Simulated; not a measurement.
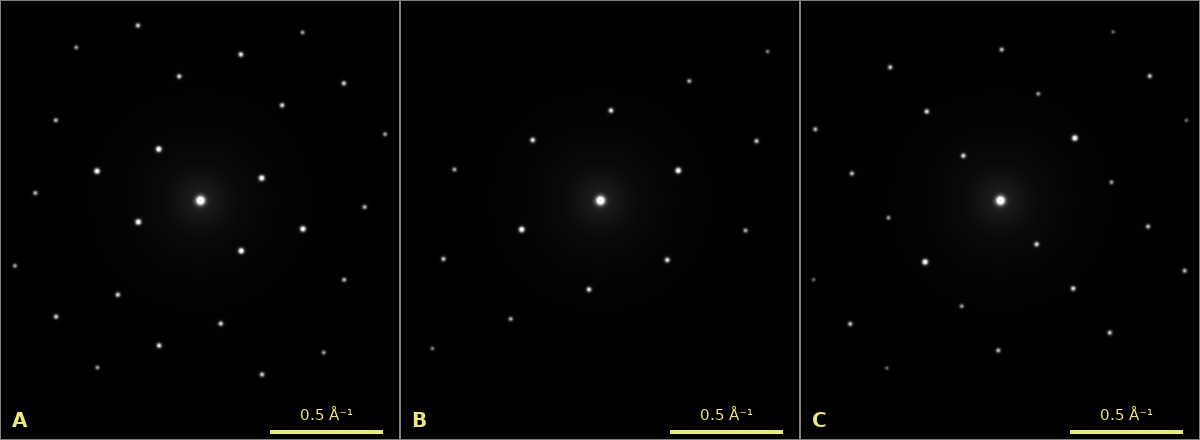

Kinematic electron diffraction patterns (200 kV, B = 0.5 Å², same scale, each along a low-index zone) of three structures of composition Ga, each relaxed at zero pressure with the program, DFT PBE, scalar-relativistic, plane waves, PAW.

The structures (standard cells):
1. I4_1/amd (No. 141), a = 5.314 Å, c = 2.784 Å, 4 atoms; generated start, possibly hypothetical
2. Cmce (No. 64), a = 4.573 Å, b = 7.741 Å, c = 4.589 Å, 8 atoms; started from a database entry (measured or computed)
3. Fd-3m (No. 227), a = 5.878 Å, 8 atoms; generated start, possibly hypothetical

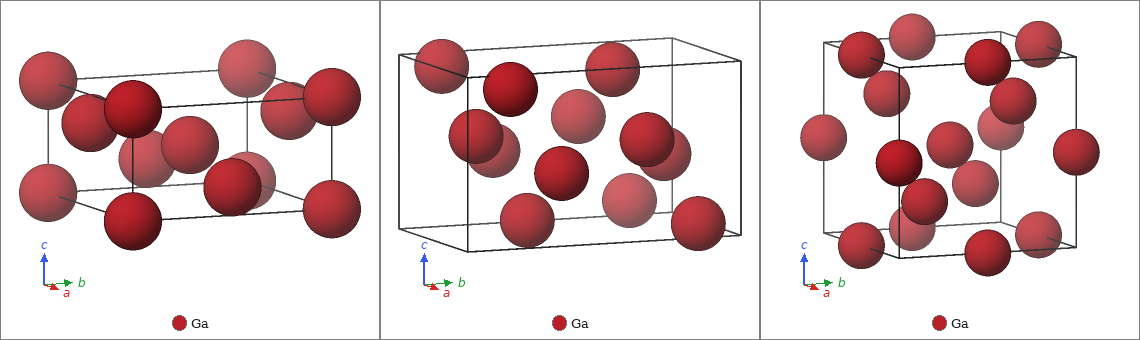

Drawings of the structures 1 to 3, from left to right (each may span several cells).

Q: Which pattern belongs to which structure, and along which zone?

A: A is structure 3 along [110] or an equivalent direction: centred rectangular net of -1 1 -1 at d = 3.39 Å and -1 1 1 at d = 3.39 Å, 70.5° apart (some points of this net are extinct or too weak to see). B is structure 1 along [100] or an equivalent direction: centred rectangular net of 0 2 0 at d = 2.66 Å and 0 1 1 at d = 2.47 Å, 62.4° apart (some points of this net are extinct or too weak to see). C is structure 2 along [001]: rectangular net of 0 2 0 at d = 3.87 Å and 2 0 0 at d = 2.29 Å, 90.0° apart (some points of this net are extinct or too weak to see).

Q: Rank the structures by their computed energy.

A: Structure 2 (Cmce, 20.30 Å³ an atom) is the lowest of these; structure 1 (I4_1/amd, 19.65 Å³ an atom) lies about 60 meV an atom higher; structure 3 (Fd-3m, 25.39 Å³ an atom) lies about 280 meV an atom higher. These are static energies at 0 K; other structures, not shown, may lie lower still.

Time and hardware: 3 timed runs behind this (PBE cell relaxation; inputs of 2 to 4 atoms) took 12 s to 4.2 min of wall time each, on one thread (processor not recorded). The program was a development build.
